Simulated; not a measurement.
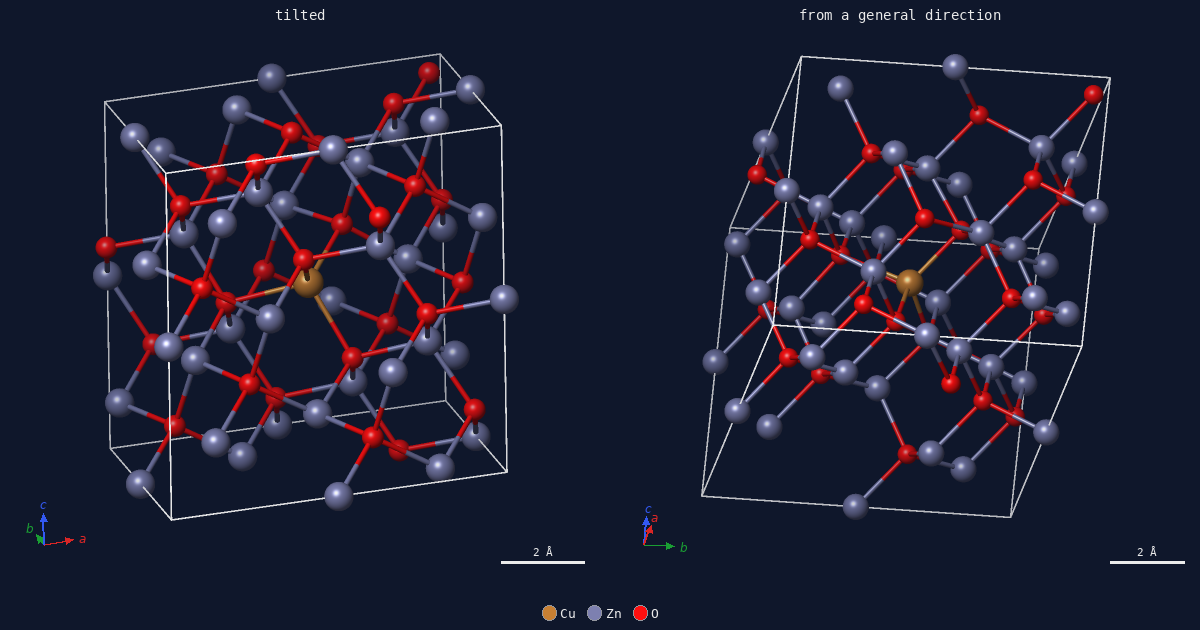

An orthographic ball-and-stick view of the structure, slightly off an axis and from a general direction. The edges of the supercell are marked. The host is ZnO, in a cell of 48 sites, and the cell carries a charge of -1.

Question: What defect is present?

Answer: Copper on a zinc site (a substitutional impurity). It is bonded to four O in a tetrahedral arrangement at about 2.0 to 2.1 Å.

Theory: DFT PBE, scalar-relativistic, plane waves, PAW. Numerical settings: wavefunction cutoff 420 eV, a 2×2×2 k-point grid, Gaussian smearing of 0.01 eV, collinear spins.

Question: Is there a net spin in the supercell?

Answer: No net moment in this solution.

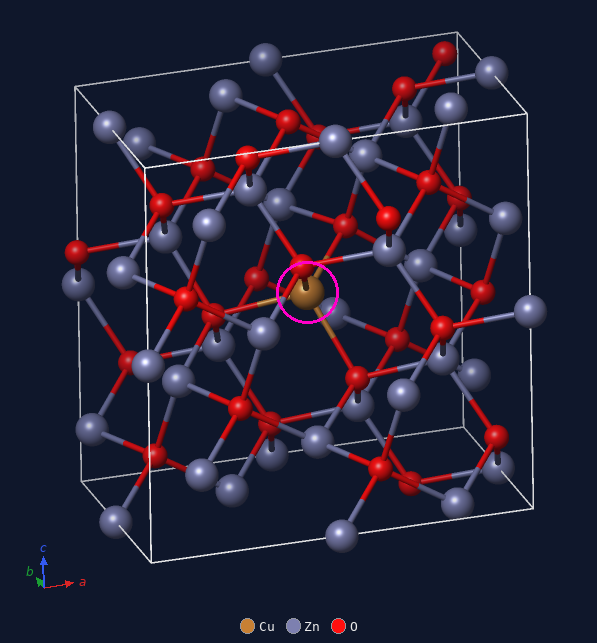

The same cell with a ring at the defect's site.

The atoms were relaxed in the host's cell with DFT PBE, scalar-relativistic, plane waves, PAW.

A run of the PBE relaxation behind this (48 atoms in its input) took 6.1 min of wall time on 4 threads of Arm Neoverse V2, with a peak memory of 3.2 GiB. The machine was shared, and the program was a development build.
